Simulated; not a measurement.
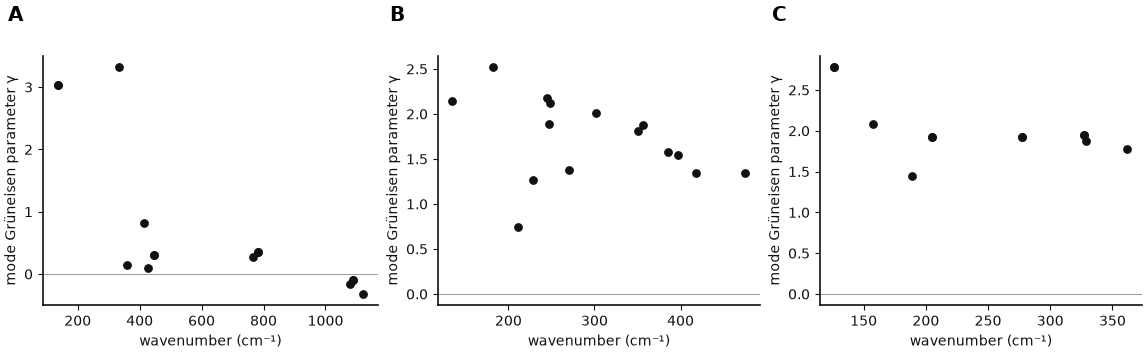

Each panel shows the mode Grüneisen parameters against frequency for one of these solids: Al₂Ru, Fddd (No. 70), 13.4 Å³/atom; Al₃Cu₂, P-3m1 (No. 164), 14.1 Å³/atom; SiO₂, I-42d (No. 122), 14.7 Å³/atom.

Computed with an electronic-structure code: mode Grüneisen parameters, minus d ln(frequency) over d ln(volume), from cells at 0.98 and 1.02 times the rest volume with shape and atoms relaxed, modes matched by rank; plane waves with PAW datasets, Γ-centred k mesh. Level: LDA, no spin polarisation.

**Match the panels to the solids.**

A is SiO₂ (modes from 136.3 to 1120.0 cm⁻¹); B is Al₂Ru (modes from 134.9 to 475.2 cm⁻¹); C is Al₃Cu₂ (modes from 126.5 to 361.9 cm⁻¹).

For Al₂Ru, limits of the calculation: a crossing between the sampled k points may be missed.

For Al₃Cu₂, limits of the calculation: metal sensitive to the k mesh.

Cost: 18 timed runs behind this took 9.9 s to 5 min of wall time each (median 70 s), on 1 to 2 threads of various AMD EPYC, Arm Neoverse and Intel Xeon processors. The hosts were shared, and the program was a development build.
